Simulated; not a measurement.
## Ta$_{4}$N$_{3}$: geometry relaxation (part 2 of 2)

Continued. System: Ta$_{4}$N$_{3}$ (slab, 7 atoms in the cell). Method: DFT r2SCAN, scalar-relativistic, plane waves, PAW, no spin polarisation; cutoff 500 eV, 9×9×1 k-mesh, Gaussian smearing of 0.1 eV. The structure derives from an entry of the Crystallography Open Database. The input holds or restrains some coordinates. It belongs to a series of runs on one base structure; here: clean slab, lower half held.

Geometry of the input (Å; fractional positions):
```
3.1088  0.0000  0.0000
-1.5544  2.6923  0.0000
0.0000  0.0000  24.6150
Ta 0.3333  0.6667  0.3453
N  0.6667  0.3333  0.3969
Ta 0.0000  0.0000  0.4484
N  0.3333  0.6667  0.5000
Ta 0.6667  0.3333  0.5516
N  0.0000  0.0000  0.6031
Ta 0.3333  0.6667  0.6547
```

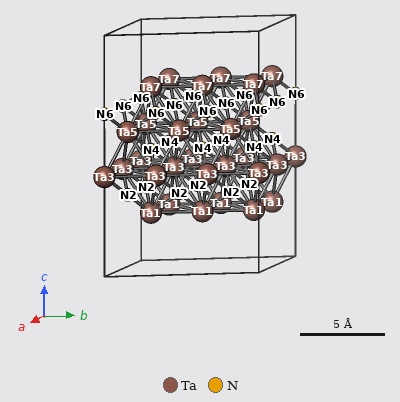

*The geometry at step 2 of the log (ball-and-stick view of the 2 × 3 repeat of the cell, with the vacuum cut short, seen slightly off an axis; atoms are numbered from 1 in the order of the input).*

**What the program printed, continued**
```
SCF iter   1: F=—  HF=-40934.696998 eV  |F-HF|=—  |Δ(HF+E_count)|=         —  Δρ=1.13e-3  dr2=6.69e-3  dr2_τ=2.89e-2  ethr=1.50e-4  p=-0.000 e·Å  D=-7.16e-5 V/Å  ΔV_dip=0.00 eV  dr2_dipole=7.07e-4  V_vac-E_F(+/−)=5.06/5.05 eV  ⟨swp⟩=2.0  Hψ=910  notcnv=0  defer=14
efield: sawtooth ramp at fractional position 0.9800 (handed on by an earlier solve), width 0.0400; the density the first Hamiltonian is built on has a dipole p = -0.000 e·Å; the dipole correction subtracts the counter field D = -7.16e-5 V/Å, which shifts the + side's vacuum level by +0.00 eV against the − side's; the planar-averaged density in the ramp window peaks in size at 2.0e-6 e/Å³
preconditioner: auto → LDOS  [metal: Δε(μ)=0.038 eV  Ē_g=9.017 eV  σ=0.100 eV  W_gap=0.21  n_scr=16 (ndim 8)  ℏωp=15.3 eV  f_vac=0.525  D(μ)=5.15/eV (n_scr^D=16)  β→1.0]
SCF iter   2: F=—  HF=-40934.705377 eV  |F-HF|=—  |Δ(HF+E_count)|=   8.38e-3  Δρ=7.07e-4  dr2=1.59e-3  dr2_τ=8.92e-5  ethr=9.98e-6  p=0.000 e·Å  D=1.82e-4 V/Å  ΔV_dip=-0.00 eV  dr2_dipole=1.58e-4  V_vac-E_F(+/−)=5.04/5.05 eV  ⟨swp⟩=3.0  Hψ=993  notcnv=0  defer=13
SCF iter   3: F=—  HF=-40934.705186 eV  |F-HF|=—  |Δ(HF+E_count)|=   1.91e-4  Δρ=1.98e-4  dr2=2.84e-4  dr2_τ=1.70e-5  ethr=2.37e-6  p=-0.000 e·Å  D=-2.90e-4 V/Å  ΔV_dip=0.01 eV  dr2_dipole=4.37e-5  V_vac-E_F(+/−)=5.06/5.05 eV  ⟨swp⟩=2.3  Hψ=855  notcnv=0  defer=13
SCF iter   4: F=—  HF=-40934.705163 eV  |F-HF|=—  |Δ(HF+E_count)|=   2.34e-5  Δρ=4.74e-5  dr2=3.48e-5  dr2_τ=4.06e-7  ethr=4.24e-7  p=-0.000 e·Å  D=-3.54e-4 V/Å  ΔV_dip=0.01 eV  dr2_dipole=1.07e-5  V_vac-E_F(+/−)=5.06/5.05 eV  ⟨swp⟩=2.8  Hψ=906  notcnv=0  defer=13
SCF iter   5: F=—  HF=-40934.705018 eV  |F-HF|=—  |Δ(HF+E_count)|=   1.45e-4  Δρ=1.87e-5  dr2=1.65e-6  dr2_τ=5.38e-8  ethr=5.19e-8  p=-0.000 e·Å  D=-4.14e-4 V/Å  ΔV_dip=0.01 eV  dr2_dipole=2.27e-7  V_vac-E_F(+/−)=5.06/5.05 eV  ⟨swp⟩=2.0  Hψ=687  notcnv=0  defer=13
SCF iter   6: F=—  HF=-40934.705018 eV  |F-HF|=—  |Δ(HF+E_count)|=   9.26e-8  Δρ=4.65e-6  dr2=1.23e-7  dr2_τ=7.66e-9  ethr=2.46e-9  p=-0.000 e·Å  D=-4.28e-4 V/Å  ΔV_dip=0.01 eV  dr2_dipole=2.22e-8  V_vac-E_F(+/−)=5.06/5.05 eV  ⟨swp⟩=2.9  Hψ=954  notcnv=0  defer=13
SCF iter   7: F=-40934.705018 eV  HF=-40934.705018 eV  |F-HF|=1.42e-8  |Δ(HF+E_count)|=   2.25e-8  Δρ=1.45e-6  dr2=1.45e-8  dr2_τ=7.82e-10  ethr=1.49e-10  p=-0.000 e·Å  D=-4.32e-4 V/Å  ΔV_dip=0.01 eV  dr2_dipole=7.15e-9  V_vac-E_F(+/−)=5.06/5.05 eV  ⟨swp⟩=20.1  Hψ=4802  notcnv=0
SCF 3 converged in 7 iterations: F = -40934.705018 eV  dr2 = 1.45e-8
relax step   3: F+E_penalty+E_count = -40934.70501797 eV  Δ(F+E_penalty+E_count) = -2.546e-3 eV  max|allowed force component| = 9.347e-2 eV/Å  Δτ_max = 0.0164 Å  (7 SCF iters, accepted)
SCF iter   1: F=—  HF=-40934.695548 eV  |F-HF|=—  |Δ(HF+E_count)|=         —  Δρ=1.01e-3  dr2=7.22e-3  dr2_τ=3.23e-2  ethr=9.29e-5  p=-0.000 e·Å  D=-4.32e-4 V/Å  ΔV_dip=0.01 eV  dr2_dipole=1.20e-3  V_vac-E_F(+/−)=5.06/5.05 eV  ⟨swp⟩=2.0  Hψ=931  notcnv=0  defer=12
efield: sawtooth ramp at fractional position 0.9800 (handed on by an earlier solve), width 0.0400; the density the first Hamiltonian is built on has a dipole p = -0.000 e·Å; the dipole correction subtracts the counter field D = -4.32e-4 V/Å, which shifts the + side's vacuum level by +0.01 eV against the − side's; the planar-averaged density in the ramp window peaks in size at 1.6e-6 e/Å³
preconditioner: auto → LDOS  [metal: Δε(μ)=0.046 eV  Ē_g=9.019 eV  σ=0.100 eV  W_gap=0.25  n_scr=16 (ndim 8)  ℏωp=15.3 eV  f_vac=0.525  D(μ)=5.10/eV (n_scr^D=16)  β→1.0]
SCF iter   2: F=—  HF=-40934.706268 eV  |F-HF|=—  |Δ(HF+E_count)|=   1.07e-2  Δρ=6.71e-4  dr2=1.46e-3  dr2_τ=7.20e-5  ethr=1.08e-5  p=-0.000 e·Å  D=-2.68e-4 V/Å  ΔV_dip=0.01 eV  dr2_dipole=1.71e-4  V_vac-E_F(+/−)=5.05/5.04 eV  ⟨swp⟩=3.0  Hψ=984  notcnv=0  defer=11
SCF iter   3: F=—  HF=-40934.706120 eV  |F-HF|=—  |Δ(HF+E_count)|=   1.48e-4  Δρ=1.98e-4  dr2=3.41e-4  dr2_τ=1.93e-5  ethr=2.19e-6  p=-0.001 e·Å  D=-5.94e-4 V/Å  ΔV_dip=0.01 eV  dr2_dipole=7.10e-5  V_vac-E_F(+/−)=5.06/5.04 eV  ⟨swp⟩=2.6  Hψ=886  notcnv=0  defer=11
SCF iter   4: F=—  HF=-40934.705948 eV  |F-HF|=—  |Δ(HF+E_count)|=   1.72e-4  Δρ=6.44e-5  dr2=6.50e-5  dr2_τ=2.40e-7  ethr=5.08e-7  p=-0.001 e·Å  D=-6.15e-4 V/Å  ΔV_dip=0.02 eV  dr2_dipole=1.80e-5  V_vac-E_F(+/−)=5.06/5.04 eV  ⟨swp⟩=2.1  Hψ=660  notcnv=0  defer=11
SCF iter   5: F=—  HF=-40934.705948 eV  |F-HF|=—  |Δ(HF+E_count)|=   3.28e-7  Δρ=2.36e-5  dr2=2.16e-6  dr2_τ=9.68e-8  ethr=9.70e-8  p=-0.001 e·Å  D=-6.45e-4 V/Å  ΔV_dip=0.02 eV  dr2_dipole=4.68e-7  V_vac-E_F(+/−)=5.06/5.04 eV  ⟨swp⟩=1.9  Hψ=693  notcnv=0  defer=11
SCF iter   6: F=-40934.705948 eV  HF=-40934.705948 eV  |F-HF|=3.16e-7  |Δ(HF+E_count)|=   7.99e-8  Δρ=7.51e-6  dr2=3.66e-7  dr2_τ=2.37e-8  ethr=1.80e-9  p=-0.001 e·Å  D=-6.57e-4 V/Å  ΔV_dip=0.02 eV  dr2_dipole=5.12e-8  V_vac-E_F(+/−)=5.06/5.04 eV  ⟨swp⟩=22.2  Hψ=5478  notcnv=0
SCF 4 converged in 6 iterations: F = -40934.705948 eV  dr2 = 3.66e-7
relax step   4: F+E_penalty+E_count = -40934.70594817 eV  Δ(F+E_penalty+E_count) = -9.302e-4 eV  max|allowed force component| = 2.905e-2 eV/Å  Δτ_max = 0.0192 Å  (6 SCF iters, dr2 threshold 1.21e-6 eV, accepted)
iter 1 solved again at ethr=5.49e-10 eV; its pass at ethr=3.10e-3 eV (dr2=3.68e-7 eV) is discarded
SCF iter   1: F=—  HF=-40934.705948 eV  |F-HF|=—  |Δ(HF+E_count)|=         —  Δρ=7.51e-6  dr2=3.67e-7  dr2_τ=2.36e-8  ethr=5.49e-10  p=-0.001 e·Å  D=-6.57e-4 V/Å  ΔV_dip=0.02 eV  dr2_dipole=5.13e-8  V_vac-E_F(+/−)=5.06/5.04 eV  ⟨swp⟩=1.0  Hψ=1272  notcnv=0
efield: sawtooth ramp at fractional position 0.9800 (handed on by an earlier solve), width 0.0400; the density the first Hamiltonian is built on has a dipole p = -0.001 e·Å; the dipole correction subtracts the counter field D = -6.57e-4 V/Å, which shifts the + side's vacuum level by +0.02 eV against the − side's; the planar-averaged density in the ramp window peaks in size at 1.6e-6 e/Å³
preconditioner: auto → LDOS  [metal: Δε(μ)=0.050 eV  Ē_g=9.018 eV  σ=0.100 eV  W_gap=0.27  n_scr=16 (ndim 8)  ℏωp=15.3 eV  f_vac=0.525  D(μ)=5.12/eV (n_scr^D=16)  β→1.0]
SCF iter   2: F=-40934.705948 eV  HF=-40934.705948 eV  |F-HF|=8.15e-8  |Δ(HF+E_count)|=   6.42e-9  Δρ=4.55e-6  dr2=8.87e-8  dr2_τ=6.78e-9  ethr=1.49e-10  p=-0.001 e·Å  D=-6.53e-4 V/Å  ΔV_dip=0.02 eV  dr2_dipole=2.45e-8  V_vac-E_F(+/−)=5.06/5.04 eV  ⟨swp⟩=11.4  Hψ=4555  notcnv=0
SCF 5 converged in 2 iterations: F = -40934.705948 eV  dr2 = 8.87e-8
relax step   5: F+E_penalty+E_count = -40934.70594841 eV  Δ(F+E_penalty+E_count) = -2.413e-7 eV  max|allowed force component| = 2.916e-2 eV/Å  Δτ_max = 0.0000 Å  (2 SCF iters, accepted)
iter 1 solved again at ethr=1.32e-10 eV; its pass at ethr=3.10e-3 eV (dr2=8.86e-8 eV) is discarded
SCF iter   1: F=—  HF=-40934.705948 eV  |F-HF|=—  |Δ(HF+E_count)|=         —  Δρ=4.55e-6  dr2=8.87e-8  dr2_τ=6.78e-9  ethr=1.32e-10  p=-0.001 e·Å  D=-6.53e-4 V/Å  ΔV_dip=0.02 eV  dr2_dipole=2.45e-8  V_vac-E_F(+/−)=5.06/5.04 eV  ⟨swp⟩=1.0  Hψ=1903  notcnv=0
efield: sawtooth ramp at fractional position 0.9800 (kept from the solve that this one continues, or follows in the run), width 0.0400; the density the first Hamiltonian is built on has a dipole p = -0.001 e·Å; the dipole correction subtracts the counter field D = -6.53e-4 V/Å, which shifts the + side's vacuum level by +0.02 eV against the − side's; the planar-averaged density in the ramp window peaks in size at 1.6e-6 e/Å³
SCF iter   2: F=-40934.705948 eV  HF=-40934.705949 eV  |F-HF|=4.53e-8  |Δ(HF+E_count)|=   1.18e-8  Δρ=3.53e-6  dr2=5.82e-8  dr2_τ=3.81e-9  ethr=1.32e-10  p=-0.001 e·Å  D=-6.60e-4 V/Å  ΔV_dip=0.02 eV  dr2_dipole=9.53e-12  V_vac-E_F(+/−)=5.06/5.04 eV  ⟨swp⟩=15.0  Hψ=4682  notcnv=0
SCF 6 converged in 2 iterations: F = -40934.705948 eV  dr2 = 5.82e-8
WARN: The output density's exchange-correlation potential varies sharply where the density is thin. Do not read a vacuum level from v_tot or v_xc, or from such a field of the output density. On a cell that repeats whose density bears no net charge and no dipole along the vacuum's axis use v_es (v_loc + v_h of the components); under efield.dipole_correction with no amplitude use v_es + v_field, which holds any external_charges[].barrier, or the levels of the report's work_function block, which leave it out; under a non-zero efield.amplitude the vacuum is tilted and has no level; on a cell that repeats and bears such a dipole with no correction it is tilted too, and efield.dipole_correction with no amplitude gives each side of its ramp a level where efield: is served; in a cell that repeats whose density bears a net charge (total_charge, or a fill off its count) it is curved and has none; of a slab under crystal.periodic whose density bears no net charge use v_es, which has a level on each side, short of where the two are joined; of another it falls or rises all the way out and has none; of a slab beside external_charges read slab_vacuum_level instead, which it has where they leave it neutral. The grid or the basis barely resolves most such structure, and the values can differ between equally converged runs; as a rule a tighter scf.convergence.dr2_threshold does not remove it. Where the density itself ripples (under the LDA too) a higher basis.ecutwfc lessens it. The files hold the spikes' plane waves up to the density's cutoff. Files: v_tot_of_output_density and the like, and their columns of v_z.tsv (output.write_potential); v_xc_of_output_density and the like, and their columns of v_comp_z.tsv (output.write_potential_components). Measured: with its Gaussian average of σ = 0.25 Å subtracted twice, the exchange-correlation potential is over 0.1 eV at 1118 of the grid points where the equally averaged density (valence and model cores) is under 1e-3 e/Å³, and 0.575 eV at the most among them, at an averaged density of 6.1e-9 e/Å³. The input density's (outcome.potential() and, of a run that writes arrays, v_tot and v_xc) is over 0.1 eV, so measured, at 164 points of its own thin density, 0.449 eV at the most. See output.write_potential in the manual, Limitations
SCF converged after 2 iterations
Free energy (F): -40934.705948 eV
Harris-Foulkes:  -40934.705949 eV  (|F-HF|=4.53e-8)
Internal energy: -40934.680360 eV  (E = F + TS)
E sigma→0 (E₀):  -40934.693154 eV
Entropy (-TS):   -0.025588 eV (-3.655 meV/atom)
Fermi energy:    5.401910 eV
Dipole field:    D = -0.000664 V/Å  (p = -0.000756 e·Å, saw-weighted, corrected)
Work function:   Φ+ = 5.0595 eV   Φ− = 5.0432 eV
Levels:          The Fermi level and band energies are counted from a zero that moves with the ramp; work functions are not
--- Per-component energies (eV) ---
  E_band       = -1347.672582
  E_kinetic    = 1865.173154
  E_local      = -78463.627882  (includes V_loc(G=0)·N_el)
  E_nonlocal   = 191.183126
  E_hartree    = 38341.037949
  E_xc         = -996.753379
  E_vxc        = -1141.113537  (∫ρ·V_xc dr)
  E_paw        = -34078.120771  (= ΣΔE_a)
  E_vpaw       = -540.197602  (= ΣTr[D̂ρ^β])
  E_aug_tail   = 0.000326  (compensation charges beyond the density's cutoff)
  E_vtau       = 58.864362  (kinetic-family band-sum trace: ∫τ·v_τ [+ j·A + Jᵃ·Aᵃ] dr)
  E_efield     = 0.000000  (sawtooth field / dipole correction)
  E_vefield    = -0.000036  (∫n·V_field dr)
  E_ewald      = 32209.540931
  E_core_change = -3.113815  (= ΣΔE_core)
  E_smearing   = -0.025588  (= −TS)
  E_closure    = 0.000000  (closes the sum)
  Σ components = -40934.705948   (vs F -40934.705948, Δ=0.00e0)
--- Forces (eV/Å), atoms counted from 1 ---
  atom   1  Ta     0.00000000    -0.00000000     0.46073622
  atom   2  N     -0.00000000     0.00000000    -0.26272969
  atom   3  Ta    -0.00000000     0.00000000    -0.19957788
  atom   4  N     -0.00000000     0.00000000    -0.01595668
  atom   5  Ta     0.00000000    -0.00000000     0.02921255
  atom   6  N      0.00000000    -0.00000000    -0.02356365
  atom   7  Ta     0.00000000     0.00000000     0.01203434
  max |Σ_I F_I| component: 1.55e-4 eV/Å
--- Band table (eV; the first three rows and the last of 12) ---
  k-point 0: bands = ["-66.0563", "-66.0266", "-65.1974", "-65.1811", "-32.3560", "-31.9757", "-31.7174", "-31.7174", "-31.6804", "-31.6804", "-31.2457", "-31.1969", "-30.6653", "-30.6653", "-30.6453", "-30.6453", "-14.0955", "-13.0173", "-11.9754", "-4.6623", "-2.9608", "-2.1132", "-2.1132", "-1.0366", "-1.0366", "-0.6501", "0.4794", "0.4794", "2.9638", "3.8076", "3.8076", "3.9136", "4.2156", "4.6451", "5.1111", "5.1111", "5.6155", "6.0546", "6.0546", "6.8134", "6.9649"]
  k-point 1: bands = ["-66.0509", "-66.0225", "-65.1930", "-65.1767", "-32.3269", "-31.9806", "-31.7872", "-31.7610", "-31.7403", "-31.6925", "-31.2327", "-31.1905", "-30.7364", "-30.7149", "-30.6811", "-30.6609", "-13.8764", "-12.9168", "-12.0566", "-4.3605", "-3.0187", "-2.0090", "-1.9282", "-1.6897", "-1.0208", "-0.4233", "-0.2130", "0.2353", "2.9315", "3.2306", "3.7391", "4.1766", "4.4311", "4.6809", "5.1692", "5.3483", "5.9285", "6.3053", "6.4464", "6.6051", "6.9707"]
  k-point 2: bands = ["-66.0372", "-66.0124", "-65.1820", "-65.1654", "-32.2550", "-32.0720", "-31.9674", "-31.8621", "-31.7943", "-31.7267", "-31.2090", "-31.1756", "-30.9116", "-30.8869", "-30.7210", "-30.7002", "-13.3314", "-12.6974", "-12.2372", "-3.7406", "-2.9324", "-2.4419", "-1.9937", "-1.8461", "-1.3007", "-1.0412", "-0.4353", "-0.1156", "1.9897", "3.4574", "3.6458", "3.8730", "5.1228", "5.2696", "5.4239", "6.1119", "6.1798", "6.4175", "6.7322", "7.3440", "7.5127"]
  k-point 11: bands = ["-66.0021", "-65.9898", "-65.1553", "-65.1384", "-32.2443", "-32.2092", "-32.2079", "-32.0920", "-31.9128", "-31.9054", "-31.1643", "-31.1391", "-31.1051", "-31.0709", "-31.0336", "-31.0152", "-12.4180", "-12.3242", "-12.1330", "-3.3481", "-3.2594", "-2.6175", "-2.4734", "-1.7524", "-1.7106", "-1.6086", "-1.3705", "-1.2660", "4.0503", "4.2017", "4.4887", "4.5687", "5.0318", "5.8584", "5.9060", "6.4502", "7.2618", "7.3146", "7.6469", "8.2606", "8.4601"]
--- Relaxed structure (5 steps of the walk, 5 accepted, 0 SCFs on fresh bases) ---
  F+E_penalty+E_count = -40934.70594841 eV   max|allowed force component| = 2.916e-2 eV/Å
  atoms:
    - { symbol: Ta, position: [0.3333333333333333, 0.6666666666666666, 0.3453176446] }
    - { symbol: N, position: [0.6666666666666667, 0.33333333333333326, 0.39687842970000003] }
    - { symbol: Ta, position: [6.162975822039155e-33, -9.629485417792465e-17, 0.44843921490000005] }
    - { symbol: N, position: [0.3333333333333333, 0.6666666666666666, 0.5005321028256704] }
    - { symbol: Ta, position: [0.6666666666666667, 0.33333333333333326, 0.5527291139106503] }
    - { symbol: N, position: [3.8147079294652665e-19, -9.629485417792501e-17, 0.6037725050673449] }
    - { symbol: Ta, position: [0.3333333333333333, 0.6666666666666666, 0.6528850793743427] }
```

**Trajectory as extended XYZ (Å, eV, eV/Å), 5 frames, from step=1 to step=5**
```
7
Lattice="3.1088 0.0000 0.0000 -1.5544 2.6923 0.0000 0.0000 0.0000 24.6150" Properties=species:S:1:pos:R:3:forces:R:3 step=1 energy=-40934.69732
Ta    0.0000    1.7949    8.5000    0.0000   0.0000   0.2975
N     1.5544    0.8974    9.7692    0.0000   0.0000  -0.2355
Ta    0.0000    0.0000   11.0383    0.0000   0.0000  -0.0163
N     0.0000    1.7949   12.3075    0.0000   0.0000   0.0000
Ta    1.5544    0.8974   13.5767    0.0000   0.0000   0.0163
N     0.0000    0.0000   14.8458    0.0000   0.0000   0.2355
Ta    0.0000    1.7949   16.1150    0.0000   0.0000  -0.2975
7
Lattice="3.1088 0.0000 0.0000 -1.5544 2.6923 0.0000 0.0000 0.0000 24.6150" Properties=species:S:1:pos:R:3:forces:R:3 step=2 energy=-40934.70247
Ta    0.0000    1.7949    8.5000    0.0000   0.0000   0.3108
N     1.5544    0.8974    9.7692    0.0000   0.0000  -0.2450
Ta    0.0000    0.0000   11.0383    0.0000   0.0000  -0.1599
N     0.0000    1.7949   12.3041    0.0000   0.0000  -0.0062
Ta    1.5544    0.8974   13.5698    0.0000   0.0000   0.0894
N     0.0000    0.0000   14.8348    0.0000   0.0000   0.1107
Ta    0.0000    1.7949   16.0776    0.0000   0.0000  -0.0987
7
Lattice="3.1088 0.0000 0.0000 -1.5544 2.6923 0.0000 0.0000 0.0000 24.6150" Properties=species:S:1:pos:R:3:forces:R:3 step=3 energy=-40934.70502
Ta    0.0000    1.7949    8.5000    0.0000   0.0000   0.3866
N     1.5544    0.8974    9.7692    0.0000   0.0000  -0.2532
Ta    0.0000    0.0000   11.0383    0.0000   0.0000  -0.1926
N     0.0000    1.7949   12.3119    0.0000   0.0000  -0.0071
Ta    1.5544    0.8974   13.5862    0.0000   0.0000   0.0935
N     0.0000    0.0000   14.8510    0.0000   0.0000  -0.0079
Ta    0.0000    1.7949   16.0732    0.0000   0.0000  -0.0194
7
Lattice="3.1088 0.0000 0.0000 -1.5544 2.6923 0.0000 0.0000 0.0000 24.6150" Properties=species:S:1:pos:R:3:forces:R:3 step=4 energy=-40934.70595
Ta    0.0000    1.7949    8.5000    0.0000   0.0000   0.4608
N     1.5544    0.8974    9.7692    0.0000   0.0000  -0.2626
Ta    0.0000    0.0000   11.0383    0.0000   0.0000  -0.1995
N     0.0000    1.7949   12.3206    0.0000   0.0000  -0.0159
Ta    1.5544    0.8974   13.6054    0.0000   0.0000   0.0291
N     0.0000    0.0000   14.8619    0.0000   0.0000  -0.0235
Ta    0.0000    1.7949   16.0708    0.0000   0.0000   0.0121
7
Lattice="3.1088 0.0000 0.0000 -1.5544 2.6923 0.0000 0.0000 0.0000 24.6150" Properties=species:S:1:pos:R:3:forces:R:3 step=5 energy=-40934.70595
Ta    0.0000    1.7949    8.5000    0.0000   0.0000   0.4607
N     1.5544    0.8974    9.7692    0.0000   0.0000  -0.2627
Ta    0.0000    0.0000   11.0383    0.0000   0.0000  -0.1995
N     0.0000    1.7949   12.3206    0.0000   0.0000  -0.0160
Ta    1.5544    0.8974   13.6054    0.0000   0.0000   0.0292
N     0.0000    0.0000   14.8619    0.0000   0.0000  -0.0237
Ta    0.0000    1.7949   16.0708    0.0000   0.0000   0.0121
```

**Summary**

| quantity | value |
| --- | --- |
| outcome | converged under the restraints of the input |
| electrons treated | 67 |
| free energy | −40934.7059 eV |
| work function, top face | 5.06 eV |
| work function, bottom face | 5.04 eV |
| Fermi energy | 5.402 eV |
| gap on the k-point mesh | none (metallic) |
| final volume | 206.03 Å³ |
| work function (upper face) | 5.06 eV |
| largest force (length of the vector) at the end, held atoms and coordinates included | 0.461 eV/Å |
| hardware | 2 threads of AMD EPYC (Zen 3), 32 GiB of memory available, shared host |
| wall time | 59 s (CPU time 1.9 min) |
| peak memory | 0.95 GiB |

**Notes**

The program warns: the exchange-correlation potential is rough where the density is thin. Spin–orbit coupling is left out, which matters for Ta. The cell holds an odd number of electrons but the run has no spin polarisation.
